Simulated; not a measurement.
System: MgTl, space group Pm-3m (No. 221).

Starting cell:
```yaml
crystal:
  lattice:
    - [3.63500, 0.00000, 0.00000]
    - [0.00000, 3.63500, 0.00000]
    - [0.00000, 0.00000, 3.63500]
  atoms:
    - { symbol: Mg, position: [0.00000, 0.00000, 0.00000] }
    - { symbol: Tl, position: [0.50000, 0.50000, 0.50000] }
```

Method: all atoms of one element of a crystal moved along a line, all else fixed, by plane-wave density functional theory with PAW datasets, free energies less that of the undisturbed cell; scalar-relativistic. Level: r2SCAN, no spin polarisation.

wave cutoff 500 eV; k mesh 14×14×14; occupations Gaussian; smearing width 0.15 eV; k shift (0, 0, 0) (mesh steps); start as given; moved element Tl; direction (−0.5774, −0.5774, −0.5774) (Cartesian unit vector).

The points at displacement −0.075, −0.025, 0.05 and 0.1 follow from computed ones by symmetry.

Describe the result: the energy change and force along the direction (sum over moved atoms) against displacement. The displacement takes the values −0.1000, −0.0750, −0.0500, −0.0250, 0.0000, 0.0250, 0.0500, 0.0750, 0.0875, 0.1000 Å.

The energy rises on both sides of the starting structure, which is therefore the lowest of these points. The energy change is 0.0089 eV/cell at displacement −0.1000 Å and 0.0089 eV/cell at 0.1000 Å; the lowest computed point is at displacement 0.0000 Å (0.0000 eV/cell). The force along the direction (sum over moved atoms) falls from 0.1803 eV/Å at displacement −0.1000 Å to −0.1803 eV/Å at 0.1000 Å, and changes sign near 0.000 Å. The harmonic force constant k (E = k x²/2 near the start) is 1.77 eV/Å².

```tsv
displacement (Å)	energy change (eV/cell)	force along the direction (sum over moved atoms) (eV/Å)
-0.1000	0.0089	0.1803
-0.0750	0.0050	0.1342
-0.0500	0.0022	0.0890
-0.0250	0.0006	0.0443
0.0000	0.0000	0.0000
0.0250	0.0006	-0.0443
0.0500	0.0022	-0.0890
0.0750	0.0050	-0.1342
0.0875	0.0068	-0.1571
0.1000	0.0089	-0.1803
```

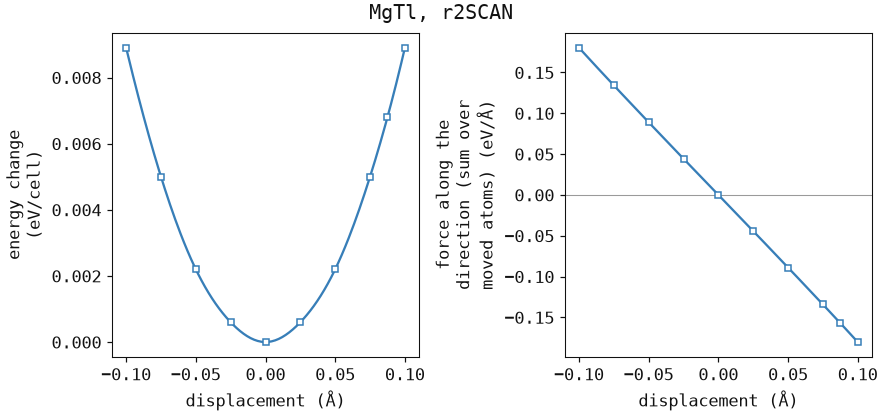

Caveats: reference crystal is not relaxed.

Timing: 6 of the runs behind this (r2SCAN single point; inputs of 2 atoms) took 18 to 52 s of wall time each (median 52 s), on one thread of Arm Neoverse V1. Launch command: `dft run input.yaml --threads 1 --pin off --max-ram 2560MiB --backend cpu --events-out ev --progress --plain --runs-dir out`. The hosts were shared, and the program was a development build.
